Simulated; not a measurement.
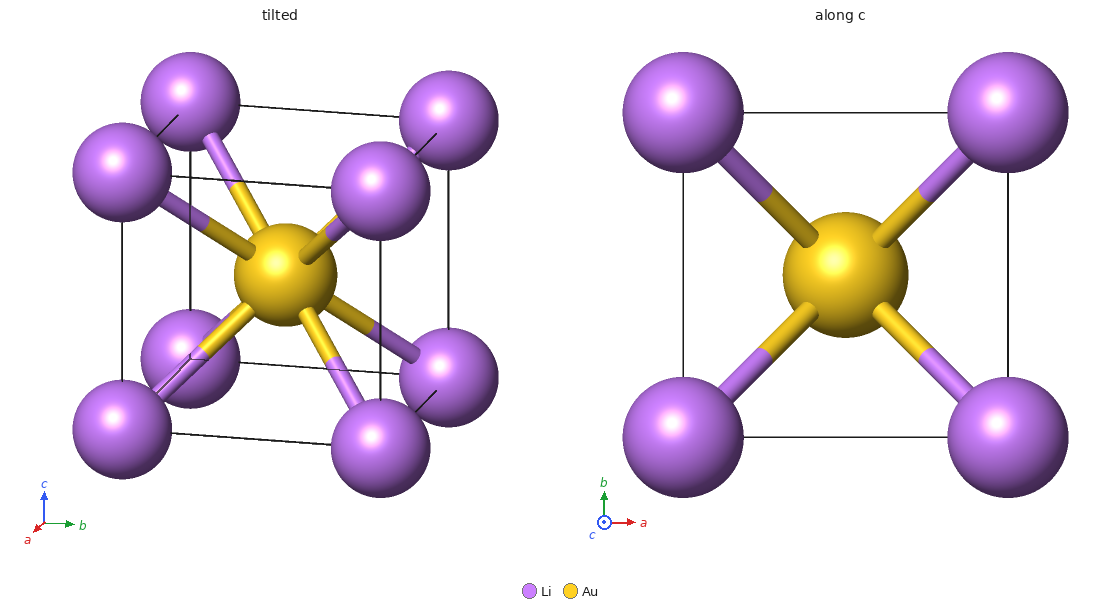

The image is a ball-and-stick drawing of a crystal, viewed slightly off an axis and along the c axis. Lines trace the edges of the conventional unit cell.

Bond cut-offs: Au–Li up to 2.87 Å (cut-off distances).

The composition is LiAu.

Question: What is the name of this structure type?

Answer: Caesium chloride (CsCl, B2) type.

Question: To which atoms is each Au bonded?

Answer: Each Au has eight Li in a cubic arrangement. Not all metal-metal contacts are counted.

Question: Describe the bonded network.

Answer: The bonds build a three-dimensional framework.

The cell started as a structure listed in the Materials Project. Earlier steps of the study may have refined or changed the cell and positions. It went into a calculation with the program.

At this level of theory the cell isn't at rest (compressed, at 21 GPa), so its distances can differ from those at equilibrium, the more so the softer the solid.

The BLYP single point behind this (2 atoms in its input) needed 2.4 s of wall time on one thread (processor not recorded). Command: `dft run input.yaml --threads 1 --pin off --max-ram 1331MiB --backend cpu --events-out ev --progress --plain --runs-dir out`. The program was a development build.
